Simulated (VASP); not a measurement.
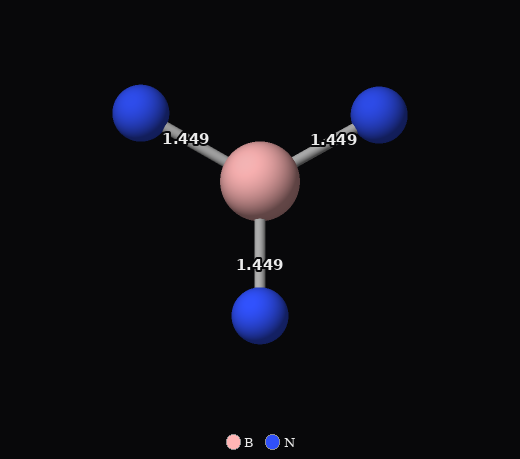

The surroundings of site B1 (at 0.333, 0.667, 0.000) in BN (P-6m2), with bond lengths in Å.

Origin of the cell: an entry of the Crystallography Open Database, as set up for an electronic-structure calculation.

```yaml
crystal:
  lattice:
    - [2.51000, 0.00000, 0.00000]
    - [-1.25500, 2.17372, 0.00000]
    - [0.00000, 0.00000, 6.69000]
  atoms:
    - { symbol: N, position: [0.66667, 0.33333, 0.50000] }
    - { symbol: N, position: [0.00000, 0.00000, 0.00000] }
    - { symbol: B, position: [0.33333, 0.66667, 0.00000] }
    - { symbol: B, position: [0.00000, 0.00000, 0.50000] }
```

Bond valence s = exp((R0 − d)/b), R0 fitted to published crystal structures with b = 0.37 Å; R0 in Å: B3+–N 1.483.

Calculate the bond-valence sum of B1 from the bonds drawn.

3 × 1.096 = 3.29 v.u., against a formal valence of 3: overbonded (bonds short for this ion) by 0.29.

And over the whole structure?

```
site              x, y, z  formal valence  bond-valence sum  difference
  N1  0.667, 0.333, 0.500              −3              3.38        0.38
  N2  0.000, 0.000, 0.000              −3              3.38        0.38
  B1  0.333, 0.667, 0.000              +3              3.38        0.38
  B2  0.000, 0.000, 0.500              +3              3.38        0.38
```

These sums include all anions within 5 Å. The global instability index (root mean square of the differences over all atoms) is 0.38 v.u.: above 0.2, which by the usual rule of thumb marks a strained structure, or a parameter that doesn't suit the bond. The cell was not relaxed for this table, and a volume that is off by a few per cent shifts all sums together.

Run time: the PBE single point behind this (4 atoms in its input) needed 24 s of wall time on one MPI rank of Intel Xeon Platinum 8559C (Emerald Rapids). Command: `mpirun -np 1 vasp_std > vasp.out`. The host was shared with other jobs.
